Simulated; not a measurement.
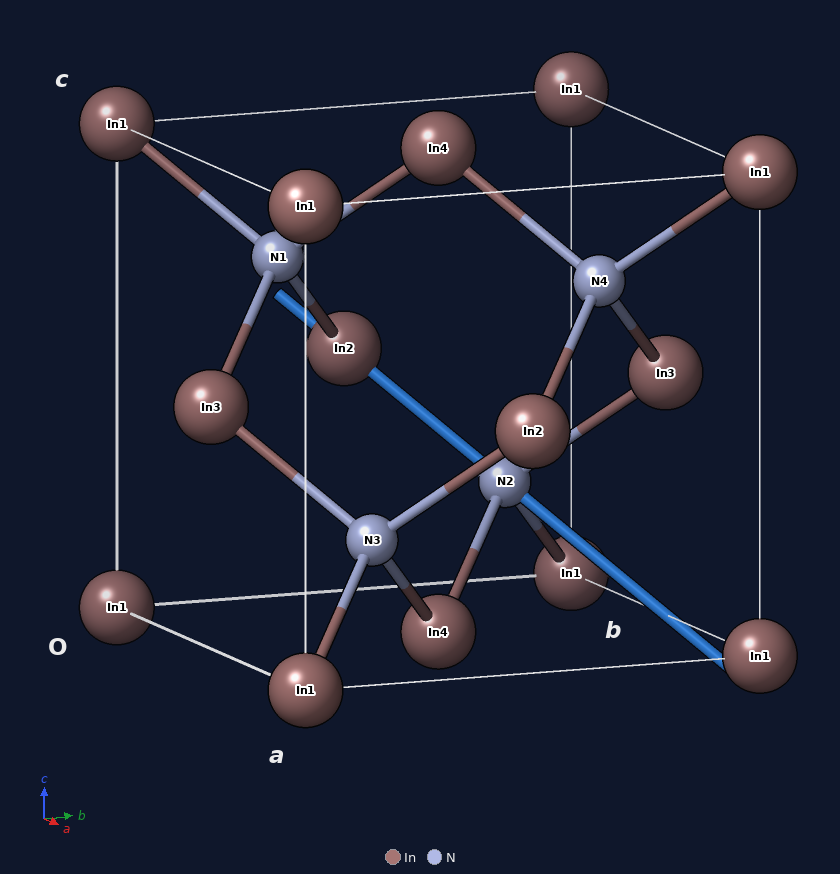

For InN, the geometry relaxed with DFT r2SCAN, scalar-relativistic, plane waves, PAW: the coloured rod is the axis of a symmetry operation of the crystal. Geometry calculated from the standardised cell; symmetry tolerance 0.002 Å.

a = 4.999 Å, b = 4.999 Å, c = 4.999 Å, α = 90.00°, β = 90.00°, γ = 90.00°.

```csv
atom,x,y,z
In1,0.0000,0.0000,0.0000
N1,0.2500,0.2500,0.7500
In2,0.0000,0.5000,0.5000
N2,0.2500,0.7500,0.2500
In3,0.5000,0.0000,0.5000
N3,0.7500,0.2500,0.2500
In4,0.5000,0.5000,0.0000
N4,0.7500,0.7500,0.7500
```

Take the operation x, y, z → −z+1/2, x+1/2, −y+1.

Q: What kind of operation is it, and where does it lie?

A: It is a 3-fold rotation, about the line along [−1 −1 1] through (1/6, 2/3, 1/3).

Q: Onto which atom does it carry each atom (up to whole multiples of a, b and c)?

A: In1 → In4, N1 → N4, In2 → In2, N2 → N2, In3 → In1, N3 → N1, In4 → In3, N4 → N3.

Cost: a run of the r2SCAN cell relaxation behind this (2 atoms in its input) took 46 s on one thread of Arm Neoverse V1, with a peak memory of 0.45 GiB. The host was shared, and the program was a development build.
